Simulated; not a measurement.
System: ZnCdS₂, space group P3m1 (No. 156).

Input file:
```
crystal:
  lattice:
    - [3.935380088, 0.0, 0.0]
    - [-1.967690044, 3.4081391298, 0.0]
    - [0.0, 0.0, 6.5194599]
  atoms:
    - { symbol: Zn, position: [0.0, 0.0, 0.9991712652] }
    - { symbol: Cd, position: [0.3333333333, 0.6666666667, 0.5068189218] }
    - { symbol: S, position: [0.3333333333, 0.6666666667, 0.891852296] }
    - { symbol: S, position: [0.0, 0.0, 0.3541575169] }
kpoints:
  mp_grid: { grid: [6, 6, 4] }
hamiltonian:
  xc: pbesol
scf:
  occupations: { method: fixed }
phonons:
  method: dfpt
  dielectric: true
  qpoints: [[0, 0, 0]]
  rigid_motions: translations
```

Run as:
```bash
dft run input.yaml --threads 2 --pin off --max-ram 2211MiB --backend cpu --events-out ev --progress --plain --runs-dir out
```

Computed with an electronic-structure code: perturbation theory at the zone centre of a relaxed insulator, optical modes (intensities summed over a level), dielectric tensors and Born charges, a negative frequency is imaginary, spin-unpolarised plane waves. Level: PBEsol.

| setting | value |
| --- | --- |
| periodic directions | 3 |
| potentials | PAW |
| wave cutoff | 420 eV |
| k mesh | 6×6×4 |

Describe the result: the infrared spectrum of the zone-centre phonons.

The strongest infrared line is at 243.7 cm⁻¹, followed by 260.1 (63 % of it) and 262.8 (22 % of it).

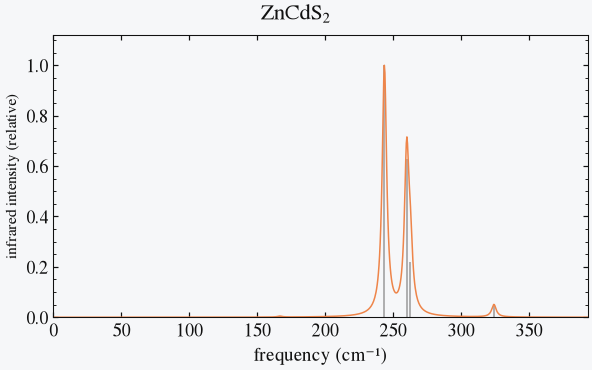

Lines are broadened by Lorentzians of 4 cm⁻¹ full width; the spectrum is scaled to its strongest line. These are zero-field (TO) frequencies; inactive modes don't show.

Caveats: response not fully shown to be converged on the k mesh.

Time and hardware: the PBEsol phonon run behind this took 2.7 min of wall time on 2 threads of Arm Neoverse V2, with a peak memory of 1.3 GiB. The host was shared, and the program was a development build.
